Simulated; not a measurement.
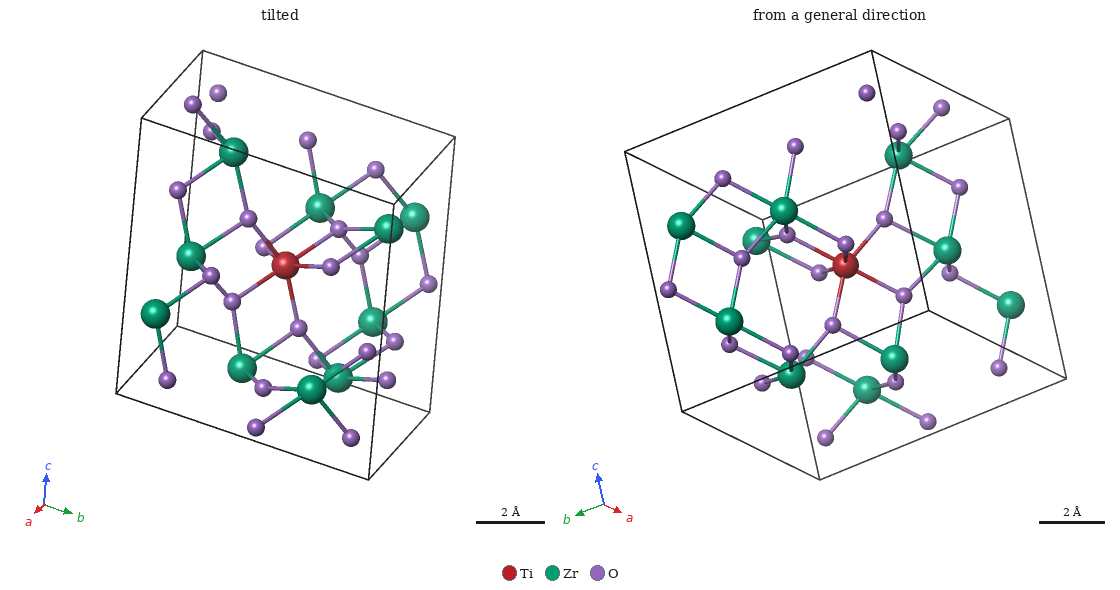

Crystal structure, ball-and-stick style, seen slightly off an axis and from a general direction. The outline marks the supercell. The host is ZrO$_{2}$, in a cell of 30 sites, and the cell is neutral.

### What imperfection does the supercell contain?

Titanium on a zirconium site (a substitutional impurity). It is bonded to six O at about 2.0 to 2.1 Å. Some metal-metal contacts may not be counted.

Method used: DFT PBE, scalar-relativistic, plane waves, PAW. It ran with plane waves up to 420 eV, 2×2×2 k-mesh, Gaussian smearing of 0.01 eV, collinear spins.

### Does a spin moment come with the defect?

No net moment in this solution.

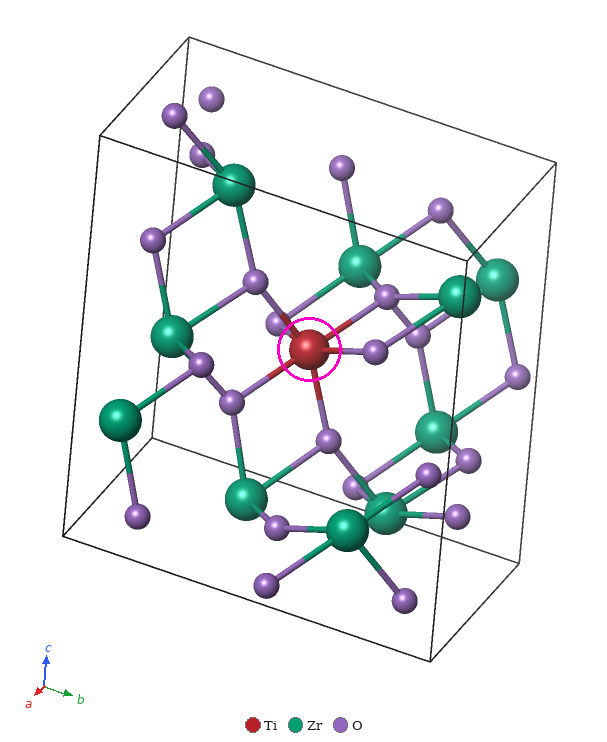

The same cell with a ring at the defect's site.

The atoms were relaxed in the host's cell with DFT PBE, scalar-relativistic, plane waves, PAW.

Run time: the PBE relaxation behind this (30 atoms in its input) took 63 s of wall time on 4 threads of Intel Xeon 6975P-C (Granite Rapids), with a peak memory of 1.8 GiB. The machine was shared, so the time is rough. The program was a development build.
